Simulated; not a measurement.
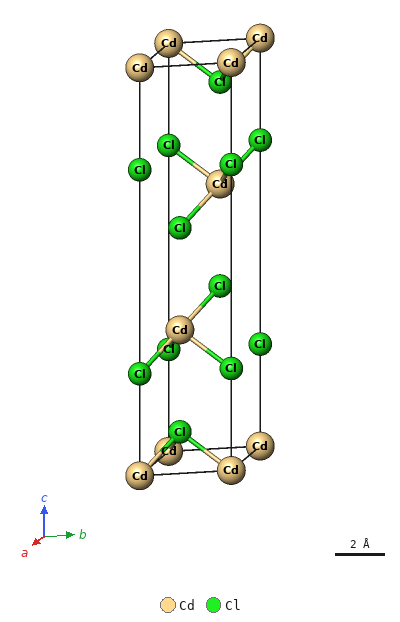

**Figure 1.** The structure as given in the input (ball-and-stick view of the cell 3 times as large as that of the calculation, set on its symmetry axes, seen slightly off an axis).

## Run report: CdCl2, single-point calculation

CdCl2 (3 atoms in the cell), computed with DFT PBE, scalar-relativistic, plane waves, PAW, no spin polarisation.

The structure derives from an entry of the Crystallography Open Database. It belongs to a series of runs on one base structure; here: structure reported for this formula (R-3m, No. 166). Figures and captions count atoms from 1; the log counts them from 0 in places.

Input:
```yaml
crystal:
  lattice:
    - [1.9267278752, 1.1123968574, 5.8192110649]
    - [-1.9267278752, 1.1123968574, 5.8192110649]
    - [0.0, -2.2247937148, 5.8192110649]
  atoms:
    - { symbol: Cd, position: [0.0, 0.0, 0.0] }
    - { symbol: Cl, position: [0.75, 0.75, 0.75] }
    - { symbol: Cl, position: [0.25, 0.25, 0.25] }
basis:
  ecutwfc: 420
kpoints:
  mp_grid: { grid: [6, 6, 6] }
hamiltonian:
  xc: pbe
scf:
  occupations: { method: gaussian, width: 0.1 }
  lower_state_search: "off"
output:
  forces: true
  stress: true
  eigenvalues: true
```

Machine: 1 thread of Arm Neoverse V2, 24 GiB of memory available, shared host.

Launched with:
```bash
dft run input.yaml --threads 1 --pin off --max-ram 2560MiB --backend cpu --events-out ev --progress --plain --runs-dir out
```

What the program printed:
```
basis.fft_grid_basis auto: the FFT boxes are laid along the combinations [[1, 0, -1], [0, 1, -1], [0, 0, 1]] of the cell's own vectors, 3.853, 3.853 and 6.230 Å long. The dense box has 27×27×45 points. Along the cell's own vectors, as sized, it would have 45×45×45, 2.78 times as many. Of the 12 symmetry operations that the crystal satisfies within crystal.symmetry.tolerance (time reversal apart; of a slab, those that keep its plane) the dense box along the cell's own vectors carries 12, and the one as laid loses 8 of those. basis.fft_grid_basis: typed keeps the cell's own vectors: state it where this run's energies or levels are differenced outside the engine with another run's, or held beside a run that keeps those vectors.
Engine: dft, aarch64-unknown-linux-gnu
Pseudopotentials: kind: paw
Pseudopotential: Cd, paw, valence charge 20, recommended cutoff 420 eV (normal), Cd.paw
Pseudopotential: Cl, paw, valence charge 7, recommended cutoff 420 eV (normal), Cl.paw
Functional definition: PBE
  parameter kappa = 0.804
  parameter beta = 0.06672455060314922
  exchange = pbe_x(kappa = kappa, mu = beta*pi^2/3)
  correlation = pbe_c(beta = beta)
Crystal: 3 atoms, lattice volume = 74.833 Å³
Basis set: ecut = 420 eV, 1465 PW (Γ), FFT grids on a1−a3, a2−a3, a3, exchange–correlation on 54×54×90 points (8 copies of the dense FFT grid, shifted against one another)
Bands: 21, of which v1, the nominal top of the filled ones, is band 17 counted from 1 (16 counted from 0)
Symmetry: 12 space group operations
Space group: R-3m (ITA 166), of the structure as read, at distance tolerance 4.2e-5 Å
k-points: 32 of 216
Non-local potential: Cd, projectors of the file, l = 0: 3, l = 1: 2, l = 2: 2, l = 3: 1
Non-local potential: Cl, projectors of the file, l = 0: 2, l = 1: 2, l = 2: 2
PAW form: soft (Blöchl's): semilocal exchange-correlation on the pseudo side does not see the compensation charge
PAW one-centre angular grid: Cd, 590 points (default); XC on 64 Gauss nodes
PAW one-centre angular grid: Cl, 110 points (default); XC on 64 Gauss nodes
Initial density: superposition of atomic densities (neutral atoms: chi_scale 0, normalization atom), corrected by the library's trained network
Initial wavefunctions: pseudopotential atomic-orbital guess
Functional: x = pbe(κ = 0.804, μ = 0.2195149727645171), c = pbe(β = 0.06672455060314922)
SCF iter   1: F=—  HF=-10416.718175 eV  |F-HF|=—  |Δ(HF+E_count)|=         —  Δρ=3.71e-4  dr2=4.00e-5  ethr=1.77e-3  ⟨swp⟩=5.4  Hψ=3020  notcnv=0
preconditioner: auto → Resta (q_TF=auto, 2.392 Å⁻¹)  ε∞=4.0  [insulator: Δε(μ)=3.406 eV  Ē_g=12.668 eV  σ=0.100 eV  W_gap=1.00  n_scr=22 (ndim 8)  ℏωp=21.9 eV  f_vac=0.123  D(μ)=0.00/eV (n_scr^D=0)  ε∞_Penn≈4.0]
SCF iter   2: F=—  HF=-10416.718998 eV  |F-HF|=—  |Δ(HF+E_count)|=   8.23e-4  Δρ=2.45e-4  dr2=2.15e-5  ethr=1.18e-7  ⟨swp⟩=3.0  Hψ=1727  notcnv=0
SCF iter   3: F=—  HF=-10416.719016 eV  |F-HF|=—  |Δ(HF+E_count)|=   1.80e-5  Δρ=1.13e-4  dr2=3.44e-6  ethr=6.34e-8  ⟨swp⟩=2.0  Hψ=862  notcnv=0
SCF iter   4: F=—  HF=-10416.719026 eV  |F-HF|=—  |Δ(HF+E_count)|=   1.05e-5  Δρ=1.47e-5  dr2=1.92e-7  ethr=1.01e-8  ⟨swp⟩=2.0  Hψ=1088  notcnv=0
iter 5 did not close the SCF: its close was put off for the readings that it lacked (scf_convergence_deferred on its scf_iter line)
SCF iter   5: F=-10416.719026 eV  HF=-10416.719026 eV  |F-HF|=6.87e-9  |Δ(HF+E_count)|=   4.86e-8  Δρ=4.96e-6  dr2=2.52e-8  ethr=5.64e-10  ⟨swp⟩=2.0  Hψ=861  notcnv=0
SCF iter   6: F=-10416.719026 eV  HF=-10416.719026 eV  |F-HF|=1.32e-9  |Δ(HF+E_count)|=   4.95e-9  Δρ=2.09e-6  dr2=3.03e-9  ethr=7.40e-11  ⟨swp⟩=2.0  Hψ=2043  notcnv=0
SCF 1 converged in 6 iterations: F = -10416.719026 eV  dr2 = 3.03e-9
  greatest PAW one-centre occupation: 1.000 electrons in one spin orbital (limit 2), on the Cd atom at site 0 (counted from 0), in its partial waves of l = 0
```

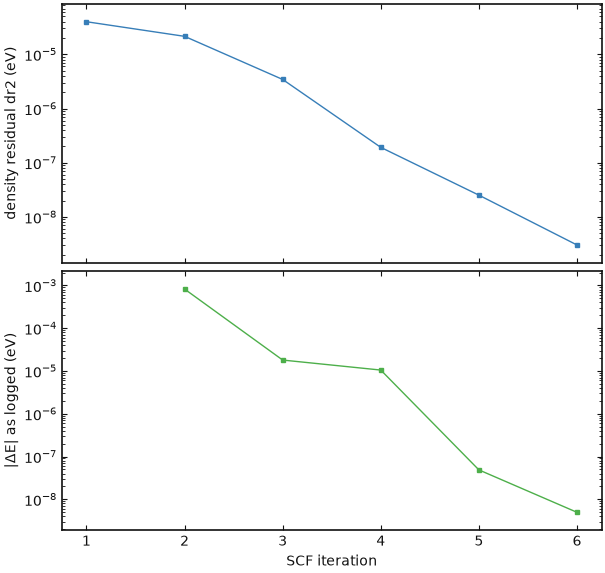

**Figure 2.** Convergence of the self-consistent field: density residual dr2 and size of the energy change against the SCF iteration. The residual falls at every step.

```
SCF converged after 6 iterations
Free energy (F): -10416.719026 eV
Harris-Foulkes:  -10416.719026 eV  (|F-HF|=1.32e-9)
Internal energy: -10416.719026 eV  (E = F + TS)
E sigma→0 (E₀):  -10416.719026 eV
Fermi energy:    5.599503 eV
--- Per-component energies (eV) ---
  E_band       = -567.958810
  E_kinetic    = 826.429570
  E_local      = -4979.712252  (includes V_loc(G=0)·N_el)
  E_nonlocal   = 92.512989
  E_hartree    = 2246.960007
  E_xc         = -389.990499
  E_vxc        = -464.338455  (∫ρ·V_xc dr)
  E_paw        = -5403.657519  (= ΣΔE_a)
  E_vpaw       = -536.769783  (= ΣTr[D̂ρ^β])
  E_aug_tail   = 0.000194  (compensation charges beyond the density's cutoff)
  E_ewald      = -2809.261516
  E_smearing   = -0.000000  (= −TS)
  E_closure    = -0.000000  (closes the sum)
  Σ components = -10416.719026   (vs F -10416.719026, Δ=0.00e0)
--- Forces (eV/Å), atoms counted from 1 ---
  atom   1  Cd    -0.00000000     0.00000000    -0.00000000
  atom   2  Cl    -0.00000000     0.00000000    -0.09782325
  atom   3  Cl     0.00000000    -0.00000000     0.09782325
  max |Σ_I F_I| component: 1.39e-17 eV/Å
--- Stress (GPa, compression-positive) ---
        1.445474       0.000000      -0.000000
        0.000000       1.445474      -0.000000
       -0.000000      -0.000000       1.314374
  P = ⅓ Tr σ = 1.4018 GPa (14.018 kbar)
--- Band table (eV; the first three rows and the last of 32) ---
  k-point 0: bands = ["-96.2884", "-57.3744", "-57.3730", "-57.3730", "-9.8451", "-9.1261", "-2.6456", "-2.6456", "-2.4922", "-2.2450", "-2.2450", "0.8570", "3.2655", "3.2655", "3.6651", "3.6651", "3.6908", "7.3009", "10.0648", "12.9064", "12.9064"]
  k-point 1: bands = ["-96.2884", "-57.3743", "-57.3733", "-57.3731", "-9.7272", "-9.1368", "-2.5988", "-2.5683", "-2.4163", "-2.2681", "-2.2453", "0.9199", "2.5636", "3.0572", "3.0822", "3.6124", "3.7155", "8.1106", "10.8638", "12.0062", "13.2922"]
  k-point 2: bands = ["-96.2884", "-57.3743", "-57.3740", "-57.3733", "-9.4668", "-9.1657", "-2.5489", "-2.4835", "-2.2997", "-2.2121", "-2.1891", "0.9035", "1.7348", "2.3042", "2.6905", "3.4736", "3.5473", "8.8350", "11.2098", "12.7650", "13.8006"]
  k-point 31: bands = ["-96.2884", "-57.3744", "-57.3730", "-57.3730", "-9.6617", "-9.3477", "-2.6418", "-2.6418", "-2.4356", "-2.2446", "-2.2446", "1.4485", "2.5328", "3.1266", "3.1266", "3.7940", "3.7940", "8.4233", "10.1221", "13.2267", "13.2267"]
```

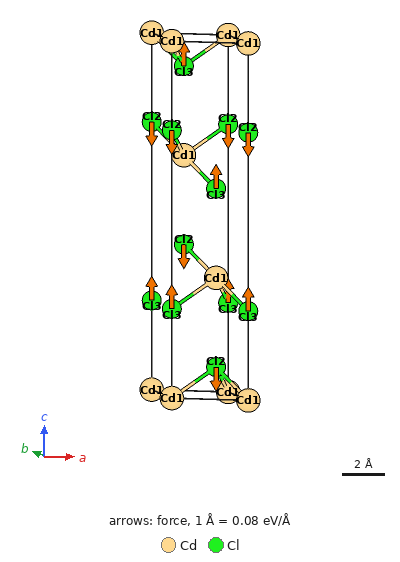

**Figure 3.** Forces on the atoms as orange arrows (ball-and-stick view of the cell 3 times as large as that of the calculation, set on its symmetry axes, seen slightly off an axis; atoms are numbered from 1 in the order of the input). The largest act on Cl2, Cl3 (0.10 eV/Å). The geometry is not a stationary point of this energy.

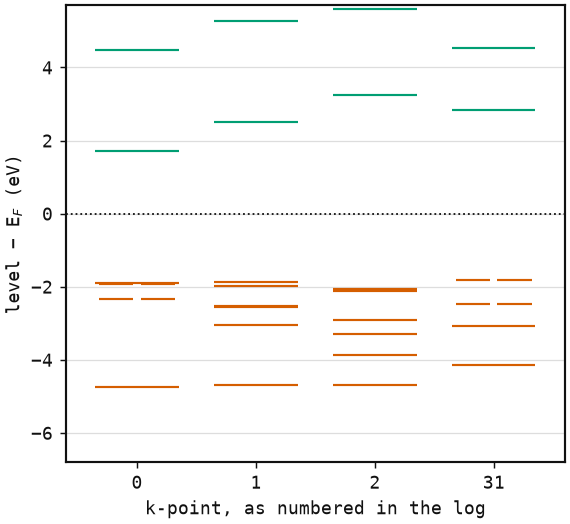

**Figure 4.** Kohn–Sham levels near the Fermi level (dotted) at the few k-points that the log prints; levels within 0.02 eV of each other stand side by side. Among these points the highest filled and lowest empty levels are 3.51 eV apart; the gap on the full mesh, 3.41 eV, has an edge at a point that isn't printed.

Summary:

- outcome: converged
- space group (tolerance 0.01 Å): R-3m (166)
- electrons treated: 34
- free energy: −10416.7190 eV
- Fermi energy: 5.600 eV
- gap on the k-point mesh: 3.41 eV
- pressure: 1.40 GPa
- largest force (length of the vector): 0.098 eV/Å
- wall time: 1.9 s
- peak memory: 0.34 GiB
